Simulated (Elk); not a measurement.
MoSe2: single-point calculation

MoSe2 (R3m, 3 atoms in the cell), computed with DFT, PBE, all-electron APW+lo, Dirac cores, scalar-relativistic bands with second-variational spin-orbit coupling (Elk 11.2.3 (patched build)).

The structure derives from an entry of the Crystallography Open Database. The run did not end well. It belongs to a series of runs on one base structure; here: spin-orbit coupling on.

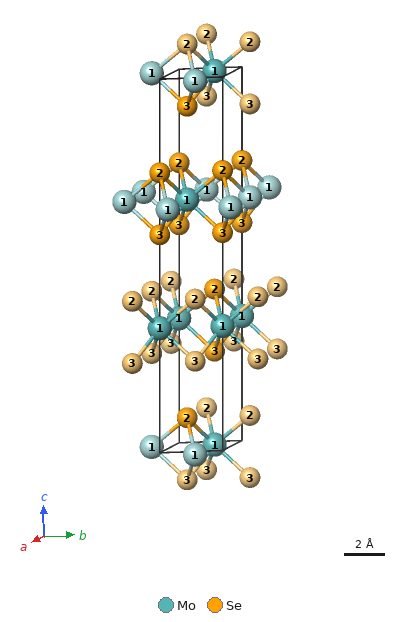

Figure 1. The structure (ball-and-stick view of the cell 3 times as large as that of the calculation, set on its symmetry axes, seen slightly off an axis; neighbours outside the cell are drawn fainter; atoms are numbered from 1 in the order of the input). Near neighbours in the crystal (not all of them lie inside the picture): Mo has 6 Se at 2.49 Å; Se has 3 Mo at 2.49 Å.

Input (elk.in):
```
tasks
  0
  110
  115
  21

xctype
  20

rgkmax
  8.0

gmaxvr
  16.0

lmaxapw
  10

lmaxo
  7

lmaxi
  3

nrmtscf
  2.0

nempty
  10

epspot
  1e-06

epsengy
  1e-05

maxscl
  120

hmaxvr
  6.0

lradstp
  4

swidth
  0.002

tforce
  .true.

spinorb
  .true.

sppath
  './'

avec
  3.11049098938 1.79584280997 12.21518966958
  -3.11049098938 1.79584280997 12.21518966958
  0.00000000000 -3.59168562013 12.21518966958

atoms
  2
  'Mo.in'
  1
  0.666700000000 0.666700000000 0.666700000000   0.000 0.000 0.000
  'Se.in'
  2
  0.250366666700 0.250366666700 0.250366666700   0.000 0.000 0.000
  0.416700000000 0.416700000000 0.416700000000   0.000 0.000 0.000

ngridk
  12 12 12

plot1d
  9 30
  0.0000000000 0.0000000000 0.0000000000
  -0.5000000000 -0.5000000000 -0.5000000000
  -0.5000000000 -0.1810760353 -0.8189239647
  -0.1810760353 0.1810760353 -0.5000000000
  -0.0000000000 -0.0000000000 -0.5000000000
  0.0000000000 0.0000000000 0.0000000000
  -0.0000000000 0.3405380176 -0.3405380177
  -0.3405380177 -0.0000000000 -0.6594619824
  -0.5000000000 -0.0000000000 -0.5000000000
```

Hardware: 1 thread of Intel Xeon @ 2.90GHz (Ice Lake), 64 GiB of memory available, shared host.

Launched with:
```bash
OMP_NUM_THREADS=1 elk
```

INFO.OUT (set-up, first and last loops):
```
┌─────────────────────────┐
│ Elk code version 11.2.3 │
└─────────────────────────┘

All units are atomic (Hartree, Bohr, etc.)

┌─────────────────────────────────────────────────┐
│ Ground-state run starting from atomic densities │
└─────────────────────────────────────────────────┘

Lattice vectors :
   3.110490989       1.795842810       12.21518967
  -3.110490989       1.795842810       12.21518967
   0.000000000      -3.591685620       12.21518967

Reciprocal lattice vectors :
   1.009998957      0.5831231694      0.1714582548
  -1.009998957      0.5831231694      0.1714582548
  0.1863414536E-16  -1.166246339      0.1714582548

Unit cell volume      :    409.4008434
Brillouin zone volume :   0.6058859366

Muffin-tin inner radius fraction :   0.1000000000E-01

Nuclei treated as point charges

Species : 1 (Mo)
 parameters loaded from : Mo.in
 name : molybdenum
 nuclear charge    :   -42.00000000
 electronic charge :    42.00000000
 atomic mass :    174887.9214
 muffin-tin radius :    2.250000000
 number of radial points in muffin-tin :   1197
 inner part over the whole radius :   0.9714613595E-02
 number on inner part of muffin-tin    :    861
 approximate nuclear radius :   0.8334154960E-04
 number of mesh points to nuclear radius :    457
 atomic positions (lattice), magnetic fields (Cartesian) :
  1 :   0.00000000  0.00000000  0.00000000    0.00000000  0.00000000  0.00000000

Species : 2 (Se)
 parameters loaded from : Se.in
 name : selenium
 nuclear charge    :   -34.00000000
 electronic charge :    34.00000000
 atomic mass :    143935.2749
 muffin-tin radius :    2.080000000
 number of radial points in muffin-tin :    997
 inner part over the whole radius :   0.9552574362E-02
 number on inner part of muffin-tin    :    713
 approximate nuclear radius :   0.7785908700E-04
 number of mesh points to nuclear radius :    375
 atomic positions (lattice), magnetic fields (Cartesian) :
  1 :   0.58366667  0.58366667  0.58366667    0.00000000  0.00000000  0.00000000
  2 :   0.75000000  0.75000000  0.75000000    0.00000000  0.00000000  0.00000000

Total number of atoms per unit cell :    3
Total muffin-tin volume :    123.1020473
 ratio of muffin-tin to unit cell volume :   0.3006883090

Spin treatment :
 spin-polarised
 spin-orbit coupling
 global magnetic field (Cartesian) :    0.000000000       0.000000000       0.000000000
 non-collinear magnetisation

Number of Bravais lattice symmetries :   12
Number of crystal symmetries         :    6
Crystal has no inversion symmetry
Complex Hermitian eigensolver will be used

k-point grid :     12    12    12
k-point offset :    0.000000000       0.000000000       0.000000000
k-point set is reduced with full crystal symmetry group
Total number of k-points :      364

Muffin-tin radius times maximum |G+k| :    8.000000000
 using average radius
Maximum |G+k| for APW functions       :    3.744149766
Maximum (1/2)|G+k|²                   :    7.009328735
Maximum |G| for potential and density :    16.00000000
Constant for pseudocharge density :    9
 order of it for each species :   16  16
 order of it for pair densities of each species (exact exchange by exxq0 0: 17) :   14  12
Radial integration step length :    4

G-vector grid sizes :     70    70    70
Number of G-vectors :    28347

Maximum angular momentum used for
 APW functions            :   10
 outer part of muffin-tin :    7
 inner part of muffin-tin :    3

Total nuclear charge    :   -110.0000000
Total core charge       :    64.00000000
Total valence charge    :    46.00000000
Total excess charge     :    0.000000000
Total electronic charge :    110.0000000

Effective Wigner radius, rₛ :   0.9613668578

Number of empty states         :     30
Total number of valence states :    108
Total number of core states    :     64

Third-order local-orbitals added for an l without core states : T
Total number of local-orbitals :     58

Exchange-correlation functional :     20     0     0
 Perdew-Burke-Ernzerhof, Phys. Rev. Lett. 77, 3865 (1996)
 gradient requirement :    1
 generalised gradient approximation (GGA)

Smearing type :    3
 Fermi-Dirac
Smearing width :   0.2000000000E-02
Effective electronic temperature (K) :    631.5500496

Mixing type :    3
 Broyden mixing, J. Phys. A: Math. Gen. 17, L317 (1984)

Kohn-Sham potential initialised from atomic data

┌──────────────────────────────┐
│ Self-consistent loop started │
└──────────────────────────────┘

┌─────────────────┐
│ Loop number : 1 │
└─────────────────┘

Energies :
 Fermi                       :     0.21664496629951
 sum of occupied eigenvalues :     -5228.5287022482
 electron kinetic            :      9171.5364799093
 core electron kinetic       :      8662.8059328939
 Coulomb                     :     -17782.896484098
 Coulomb potential           :     -14006.602883569
 nuclear-nuclear             :     -993.86194556284
 electron-nuclear            :     -19591.844118941
 Hartree                     :      2802.8095804059
 Madelung                    :     -10779.595042313
 xc potential                :     -393.46229858822
 xc effective B-field        :    -0.85231845889542E-10
 external B-field            :      0.0000000000000
 exchange                    :     -294.28072897728
 correlation                 :     -5.5703528441713
 electron entropic           :    -0.13246451483975E-06
 total energy                :     -8911.2110861427
 (external B-field energy excluded from total)

Density of states at Fermi energy :   0.3264518996E-02
 (states/Hartree/unit cell)

Estimated indirect band gap :   0.3148678384E-01
 from k-point 309 to k-point 32
Estimated direct band gap   :   0.5285816245E-01
 at k-point 234

Charges :
 core                        :    64.00000000
 valence                     :    46.00000000
 interstitial                :    7.695694945
 muffin-tins (core leakage)
  species : 1 (Mo)
   atom 1                    :    38.90220765     (  0.4993069293E-05)
  species : 2 (Se)
   atom 1                    :    31.70308866     (  0.4779695107E-03)
   atom 2                    :    31.69900875     (  0.4778476470E-03)
 total in muffin-tins        :    102.3043051
 total calculated charge     :    109.9986392
 total charge                :    110.0000000
 error                       :   0.1360758099E-02

Moments :
 interstitial                :  -0.8459451294E-19  0.5497244225E-20 -0.9453704910E-19
 muffin-tins
  species : 1 (Mo)
   atom 1                    :  -0.1134065778E-20 -0.7053424440E-21 -0.5767309278E-20
  species : 2 (Se)
   atom 1                    :   0.2212077578E-19  0.9109837090E-21  0.1304281405E-20
   atom 2                    :  -0.1471316017E-19  0.2939890182E-20  0.5380646072E-21
 total in muffin-tins        :   0.6273549832E-20  0.3145531447E-20 -0.3924963265E-20
 total moment                :  -0.7832096311E-19  0.8642775672E-20 -0.9846201237E-19

┌─────────────────┐
│ Loop number : 2 │
└─────────────────┘

Energies :
 Fermi                       :     0.21693585546034
 sum of occupied eigenvalues :     -5228.4924489483
 electron kinetic            :      9171.4043728306
 core electron kinetic       :      8662.6611616605
 Coulomb                     :     -17782.990652080
 Coulomb potential           :     -14006.363563367
 nuclear-nuclear             :     -993.86194556284
 electron-nuclear            :     -19592.277926683
 Hartree                     :      2803.1492201658
 Madelung                    :     -10779.808870397
 xc potential                :     -393.53325841202
 xc effective B-field        :    -0.85896023123894E-10
 external B-field            :      0.0000000000000
 exchange                    :     -294.28810467977
 correlation                 :     -5.5705232021052
 electron entropic           :    -0.13391264376817E-06
 total energy                :     -8911.4449072657
 (external B-field energy excluded from total)

Density of states at Fermi energy :   0.3294828057E-02
 (states/Hartree/unit cell)

Estimated indirect band gap :   0.3164414714E-01
 from k-point 309 to k-point 32
Estimated direct band gap   :   0.5258791559E-01
 at k-point 234

Charges :
 core                        :    64.00000000
 valence                     :    46.00000000
 interstitial                :    7.688232398
 muffin-tins (core leakage)
  species : 1 (Mo)
   atom 1                    :    38.92353433     (  0.4982712642E-05)
  species : 2 (Se)
   atom 1                    :    31.69617412     (  0.4780463678E-03)
   atom 2                    :    31.69205915     (  0.4779234922E-03)
 total in muffin-tins        :    102.3117676
 total calculated charge     :    109.9986384
 total charge                :    110.0000000
 error                       :   0.1361555417E-02

Moments :
 interstitial                :  -0.8757233389E-19 -0.1049042397E-19 -0.9532379019E-19
 muffin-tins
  species : 1 (Mo)
   atom 1                    :   0.1028683919E-22 -0.1105773076E-20  0.6178341632E-20
  species : 2 (Se)
   atom 1                    :   0.2870689380E-19 -0.2064274070E-20  0.2783168696E-21
   atom 2                    :  -0.7105014252E-20 -0.7575026400E-20  0.1779164931E-20
 total in muffin-tins        :   0.2161216639E-19 -0.1074507355E-19  0.8235823433E-20
 total moment                :  -0.6596016750E-19 -0.2123549752E-19 -0.8708796675E-19

RMS change in Kohn-Sham potential (target) :   0.1165905346     (  0.1000000000E-05)
Absolute change in total energy (target)   :   0.2338211229     (  0.1000000000E-04)

[... loops left out ...]

┌──────────────────┐
│ Loop number : 14 │
└──────────────────┘

Energies :
 Fermi                       :     0.32762603150063
 sum of occupied eigenvalues :     -5216.2096404753
 electron kinetic            :      9175.3308250788
 core electron kinetic       :      8662.0237538471
 Coulomb                     :     -17785.367806062
 Coulomb potential           :     -14000.716710000
 nuclear-nuclear             :     -993.86194556284
 electron-nuclear            :     -19602.714788700
 Hartree                     :      2811.2089282011
 Madelung                    :     -10785.009451062
 xc potential                :     -390.82375555448
 xc effective B-field        :    -0.97153648329272E-10
 external B-field            :      0.0000000000000
 exchange                    :     -294.52594963880
 correlation                 :     -5.5713836618916
 electron entropic           :    -0.20544283741662E-06
 total energy                :     -8910.1343144892
 (external B-field energy excluded from total)

Density of states at Fermi energy :   0.5182384253E-02
 (states/Hartree/unit cell)

Estimated indirect band gap :   0.3098677697E-01
 from k-point 309 to k-point 47
Estimated direct band gap   :   0.4893182090E-01
 at k-point 121

Charges :
 core                        :    64.00000000
 valence                     :    46.00000000
 interstitial                :    7.409841499
 muffin-tins (core leakage)
  species : 1 (Mo)
   atom 1                    :    39.45948201     (  0.4722702002E-05)
  species : 2 (Se)
   atom 1                    :    31.56708291     (  0.4746211891E-03)
   atom 2                    :    31.56359358     (  0.4744626767E-03)
 total in muffin-tins        :    102.5901585
 total calculated charge     :    109.9986668
 total charge                :    110.0000000
 error                       :   0.1333218606E-02

Moments :
 interstitial                :  -0.1306667410E-18  0.1158438913E-19 -0.3686102740E-19
 muffin-tins
  species : 1 (Mo)
   atom 1                    :  -0.8288721015E-22  0.3464811546E-21  0.8315080873E-20
  species : 2 (Se)
   atom 1                    :   0.5218734190E-19 -0.7100464961E-20  0.6179510122E-20
   atom 2                    :  -0.4142971437E-19 -0.6510171799E-20 -0.3957105257E-21
 total in muffin-tins        :   0.1067474033E-19 -0.1326415561E-19  0.1409888047E-19
 total moment                :  -0.1199920007E-18 -0.1679766475E-20 -0.2276214693E-19

RMS change in Kohn-Sham potential (target) :   0.1966064885E-05 (  0.1000000000E-05)
Absolute change in total energy (target)   :   0.4054246347E-03 (  0.1000000000E-04)

┌──────────────────┐
│ Loop number : 15 │
└──────────────────┘
```

File EVALCORE.OUT:
```
Species :    1 (Mo), atom :    1
 n =  1, l =  0, k =  1 :   -727.7043922
 n =  2, l =  0, k =  1 :   -102.4019631
 n =  2, l =  1, k =  1 :   -94.16826723
 n =  2, l =  1, k =  2 :   -90.25223787
 n =  3, l =  0, k =  1 :   -17.08337541
 n =  3, l =  1, k =  1 :   -13.95085713
 n =  3, l =  1, k =  2 :   -13.30600445
 n =  3, l =  2, k =  2 :   -7.770815528
 n =  3, l =  2, k =  3 :   -7.648705488

Species :    2 (Se), atom :    1
 n =  1, l =  0, k =  1 :   -458.8970581
 n =  2, l =  0, k =  1 :   -58.52958166
 n =  2, l =  1, k =  1 :   -52.45335944
 n =  2, l =  1, k =  2 :   -50.91866977
 n =  3, l =  0, k =  1 :   -7.337157463
 n =  3, l =  1, k =  1 :   -5.259541159
 n =  3, l =  1, k =  2 :   -5.043797254

Species :    2 (Se), atom :    2
 n =  1, l =  0, k =  1 :   -458.8970880
 n =  2, l =  0, k =  1 :   -58.52956846
 n =  2, l =  1, k =  1 :   -52.45335224
 n =  2, l =  1, k =  2 :   -50.91866174
 n =  3, l =  0, k =  1 :   -7.337103015
 n =  3, l =  1, k =  1 :   -5.259485335
 n =  3, l =  1, k =  2 :   -5.043740168
```

File LINENGY.OUT:
```
Species : 1 (Mo), atom : 1
 APW functions :
  l = 0, energy derivative = 0 :   0.1500000000
  l = 1, energy derivative = 0 :   0.1500000000
  l = 2, energy derivative = 0 :   0.1500000000
  l = 3, energy derivative = 0 :   0.1500000000
  l = 4, energy derivative = 0 :   0.1500000000
  l = 5, energy derivative = 0 :   0.1500000000
  l = 6, energy derivative = 0 :   0.1500000000
  l = 7, energy derivative = 0 :   0.1500000000
  l = 8, energy derivative = 0 :   0.1500000000
  l = 9, energy derivative = 0 :   0.1500000000
  l = 10, energy derivative = 0 :   0.1500000000
 local-orbital functions :
  l.o. = 1, l = 0, energy derivative = 0 :   0.1500000000
  l.o. = 1, l = 0, energy derivative = 1 :   0.1500000000
  l.o. = 2, l = 1, energy derivative = 0 :   0.1500000000
  l.o. = 2, l = 1, energy derivative = 1 :   0.1500000000
  l.o. = 3, l = 2, energy derivative = 0 :   0.1500000000
  l.o. = 3, l = 2, energy derivative = 1 :   0.1500000000
  l.o. = 4, l = 0, energy derivative = 0 :   0.1500000000
  l.o. = 4, l = 0, energy derivative = 0 :   -1.936229368
  l.o. = 5, l = 1, energy derivative = 0 :   0.1500000000
  l.o. = 5, l = 1, energy derivative = 0 :  -0.9709760311
  l.o. = 6, l = 2, energy derivative = 0 :   0.1500000000
  l.o. = 6, l = 2, energy derivative = 0 :   0.4752141429

Species : 2 (Se), atom : 1
 APW functions :
  l = 0, energy derivative = 0 :   0.1500000000
  l = 1, energy derivative = 0 :   0.1500000000
  l = 2, energy derivative = 0 :   0.1500000000
  l = 3, energy derivative = 0 :   0.1500000000
  l = 4, energy derivative = 0 :   0.1500000000
  l = 5, energy derivative = 0 :   0.1500000000
  l = 6, energy derivative = 0 :   0.1500000000
  l = 7, energy derivative = 0 :   0.1500000000
  l = 8, energy derivative = 0 :   0.1500000000
  l = 9, energy derivative = 0 :   0.1500000000
  l = 10, energy derivative = 0 :   0.1500000000
 local-orbital functions :
  l.o. = 1, l = 0, energy derivative = 0 :   0.1500000000
  l.o. = 1, l = 0, energy derivative = 1 :   0.1500000000
  l.o. = 2, l = 1, energy derivative = 0 :   0.1500000000
  l.o. = 2, l = 1, energy derivative = 1 :   0.1500000000
  l.o. = 3, l = 2, energy derivative = 0 :   0.1500000000
  l.o. = 3, l = 2, energy derivative = 1 :   0.1500000000
  l.o. = 4, l = 2, energy derivative = 0 :   0.1500000000
  l.o. = 4, l = 2, energy derivative = 0 :   -1.445713133
  l.o. = 5, l = 0, energy derivative = 0 :   0.1500000000
  l.o. = 5, l = 0, energy derivative = 0 :   0.1727789571
  l.o. = 6, l = 2, energy derivative = 0 :   0.1500000000
  l.o. = 6, l = 2, energy derivative = 1 :   0.1500000000
  l.o. = 6, l = 2, energy derivative = 2 :   0.1500000000

Species : 2 (Se), atom : 2
 APW functions :
  l = 0, energy derivative = 0 :   0.1500000000
  l = 1, energy derivative = 0 :   0.1500000000
  l = 2, energy derivative = 0 :   0.1500000000
  l = 3, energy derivative = 0 :   0.1500000000
  l = 4, energy derivative = 0 :   0.1500000000
  l = 5, energy derivative = 0 :   0.1500000000
  l = 6, energy derivative = 0 :   0.1500000000
  l = 7, energy derivative = 0 :   0.1500000000
  l = 8, energy derivative = 0 :   0.1500000000
  l = 9, energy derivative = 0 :   0.1500000000
  l = 10, energy derivative = 0 :   0.1500000000
 local-orbital functions :
  l.o. = 1, l = 0, energy derivative = 0 :   0.1500000000
  l.o. = 1, l = 0, energy derivative = 1 :   0.1500000000
  l.o. = 2, l = 1, energy derivative = 0 :   0.1500000000
  l.o. = 2, l = 1, energy derivative = 1 :   0.1500000000
  l.o. = 3, l = 2, energy derivative = 0 :   0.1500000000
  l.o. = 3, l = 2, energy derivative = 1 :   0.1500000000
  l.o. = 4, l = 2, energy derivative = 0 :   0.1500000000
  l.o. = 4, l = 2, energy derivative = 0 :   -1.445645027
  l.o. = 5, l = 0, energy derivative = 0 :   0.1500000000
  l.o. = 5, l = 0, energy derivative = 0 :   0.1730625723
  l.o. = 6, l = 2, energy derivative = 0 :   0.1500000000
  l.o. = 6, l = 2, energy derivative = 1 :   0.1500000000
  l.o. = 6, l = 2, energy derivative = 2 :   0.1500000000
```

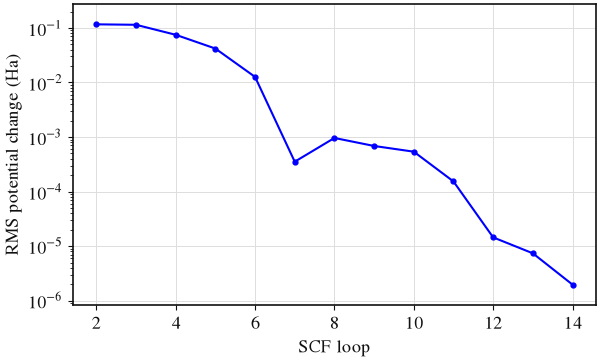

Figure 2. Convergence of the self-consistent field: RMS potential change against the SCF loop. The run ended after 14 loops.

Outcome:

| quantity | value |
| --- | --- |
| outcome | stopped at the time limit |
| space group (tolerance 0.01 Å) | R3m (160) |
| wall time | 44 min |
| peak memory | 0.45 GiB |

Diagnosis:

The run was cut off by its time limit, so the output is incomplete.
